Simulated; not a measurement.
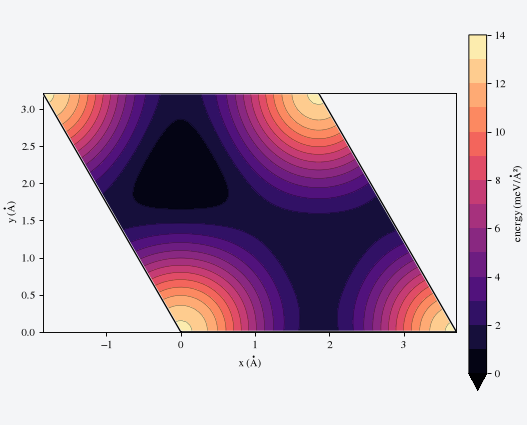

A bilayer of two PtSe₂ sheets (1T type) (6 atoms in the cell). The upper layer of a bilayer is slid over the lower one; relaxed at each slide: nothing; the origin of the map has Se4 above Se3; the distance between the facing planes is held at 3.16 Å. Places are given modulo a cell vector. The map is drawn in real space over the plane of the slide. Grid: 6 × 6 points; 10 points were computed and 26 follow by symmetry. All energies are given in meV/Å² relative to the lowest grid point. At a held distance the lowest stacking need not be the one that binds best once the distance relaxes. Computed with an electronic-structure code, DFT PBE+D3(BJ), scalar-relativistic, plane waves, PAW. Settings: cutoff 420 eV, k-mesh 9×9×1, gaussian smearing 0.05 eV, no spin polarisation.

Drawn: filled contours, the outline of one cell of the plane. Between grid points the surface is interpolated.

The lowest grid point is at (2/6, 4/6) of the cell vectors. A higher local minimum lies near (4/6, 2/6) of the cell vectors (1.0 meV/Å² above the lowest at that grid point). The highest grid point, (0/6, 0/6) of the cell vectors, lies 13.2 meV/Å² above the lowest. On the interpolated surface the easiest way out of the lowest well to the well at (4/6, 2/6) of the cell vectors passes a barrier of about 1.6 meV/Å². Facing atoms of the upper layer at the lowest point: Se above Se of a deeper plane, the Pt behind them above Pt; at the highest: Se above Se, the Pt behind them above Se.

The scan is repeated with relaxation at each point (the heights of all atoms); all else is set up alike. 

What does this change do to the map?

Answer. The lowest place stays at (2/6, 4/6) of the cell vectors. The span from the lowest to the highest grid point grows from 13.2 to 16.9 meV/Å². The easiest pass out of the lowest well goes from about 1.6 to about 8.1 meV/Å² on the interpolated surfaces. Higher wells of the new map: (4/6, 2/6) of the cell vectors, 7.5 meV/Å² up (that grid point lay 1.0 meV/Å² up before). In the new map: facing atoms of the upper layer at the lowest point: Se above Se of a deeper plane, the Pt behind them above Pt; at the highest: Se above Se, the Pt behind them above Se. The relaxed distance between the facing planes is 2.41 Å at the lowest and 3.53 Å at the highest point.

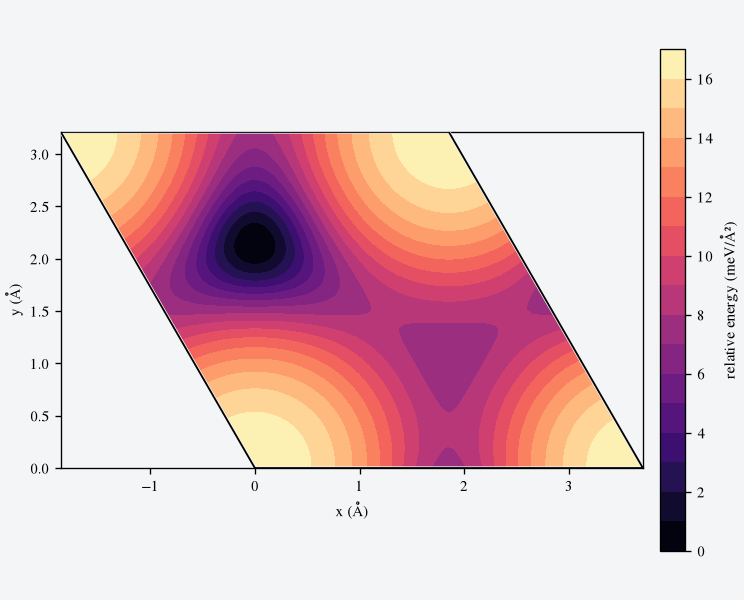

The map after the change, on a colour scale of its own. The picture shows filled contours, the outline of one cell of the plane. Between grid points the surface is interpolated.

Of two timed runs behind this (inputs of 6 atoms), the shorter took 8.6 min of wall time and the longer 33 min, on one thread of AMD EPYC 7R43 (Zen 3) or Arm Neoverse V1. Launch command: `dft run input.yaml --threads 1 --pin off --max-ram 3072MiB --backend cpu --events-out ev --progress --plain --runs-dir out`. The hosts were shared, so the times are rough. The program was a development build.
